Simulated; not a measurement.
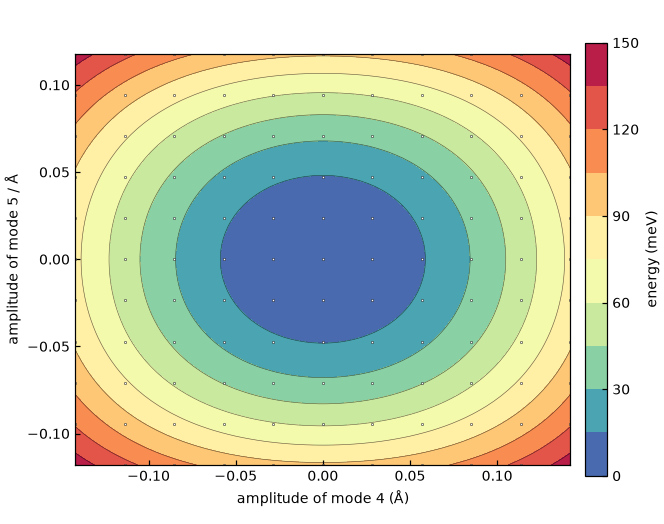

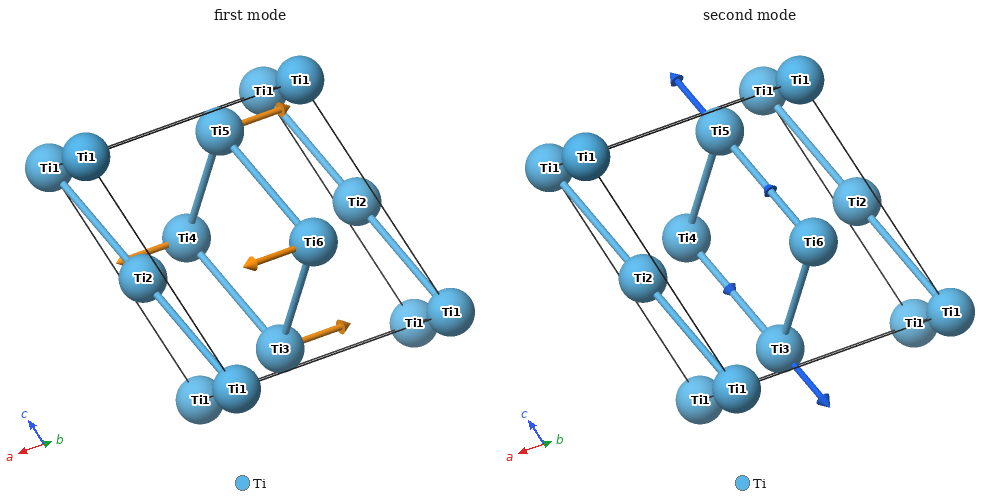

Energy landscape of Ti (P6/mmm, No. 191; 6 atoms in the cell). The energy is mapped over two normal modes frozen in (zone-centre modes of the 6-atom cell of this scan, which folds in the wave vector (0, 1/2, 1/2) of the primitive cell). The first coordinate is: amplitude of mode 4 (113 cm⁻¹), largest displacement; the second: amplitude of mode 5 (135 cm⁻¹), largest displacement. Nothing is relaxed (the cell and all other modes fixed). Grid: 11 × 11 points; 36 points were computed and 85 follow by symmetry. Points are written as (first, second). Energies: meV per cell, counted from the lowest grid point. Level of theory: DFT PBE, scalar-relativistic, plane waves, PAW. Settings: cutoff 520 eV, k-mesh 10×10×10, gaussian smearing 0.15 eV, no spin polarisation.

In the figure: filled contours, dots at the grid points. Between grid points the surface is interpolated. The second picture is the structure at the lowest point

**Summarise what can be read from the map.**

The lowest grid point is at (0.000 Å, 0.000 Å). It is the only kind of minimum in the scanned range. The highest grid point, (−0.142 Å, −0.118 Å), lies 143 meV above the lowest.

Grid values (meV):

```
second ↓, first →  −0.142  −0.114  −0.085  −0.057  −0.028  0.000  0.028  0.057  0.085  0.114  0.142
            0.118     143     124     110     100      94     92     94    100    110    124    143
            0.094     118      97      81      68      61     58     61     68     81     97    118
            0.071     100      77      58      44      36     33     36     44     58     77    100
            0.047      88      63      43      27      18     14     18     27     43     63     88
            0.024      81      55      33      17       7      4      7     17     33     55     81
            0.000      78      52      30      14       4      0      4     14     30     52     78
           −0.024      81      55      33      17       7      4      7     17     33     55     81
           −0.047      88      63      43      27      18     14     18     27     43     63     88
           −0.071     100      77      58      44      36     33     36     44     58     77    100
           −0.094     118      97      81      68      61     58     61     68     81     97    118
           −0.118     143     124     110     100      94     92     94    100    110    124    143
```

The whole map (36 points run) took 12 min on 4 threads of Intel(R) Xeon(R) Platinum 8488C (Sapphire Rapids), on a shared host.

PAW datasets: the set soft_1.
